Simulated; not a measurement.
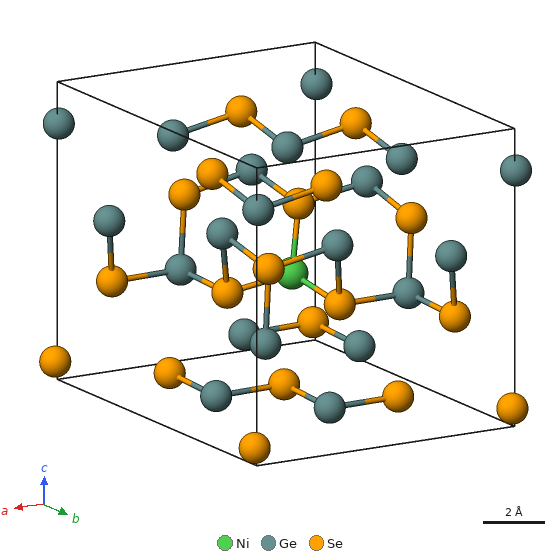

The figure gives a ball-and-stick picture of the atoms, viewed from a general direction. The frame is the supercell; atoms at its boundary are shown with their periodic copies. The host is GeSe, in a cell of 32 sites, and the cell is neutral.

Q: Where does the cell differ from the host, and how?

A: Nickel on a germanium site (a substitutional impurity). It is bonded to three Se in a trigonal pyramidal arrangement at about 2.3 Å.

Theory: DFT PBE, scalar-relativistic, plane waves, PAW. Numerical settings: 420 eV cutoff, 2×2×2 k-mesh, Gaussian smearing of 0.01 eV, collinear spins.

Q: Does the cell have a net magnetic moment?

A: Yes, 2.0 μB in the cell.

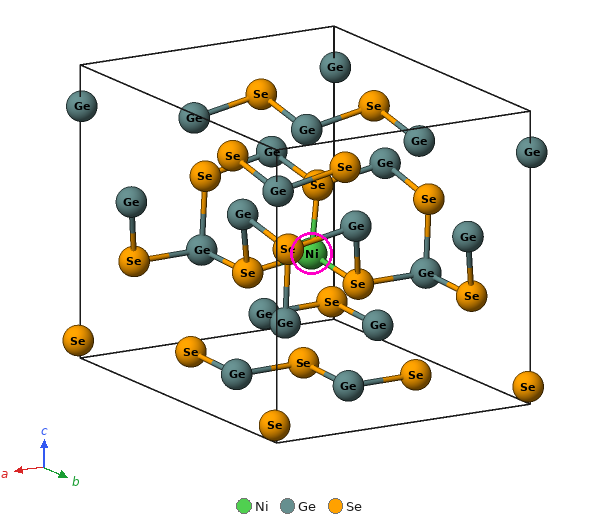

The same cell with a ring at the defect's site.

The atoms were relaxed in the host's cell with the program, DFT PBE, scalar-relativistic, plane waves, PAW.

The PBE relaxation behind this (32 atoms in its input) took 5.3 min (wall time) on 4 threads of Arm Neoverse V1, with a peak memory of 4.7 GiB. The machine was shared, and the program was a development build.
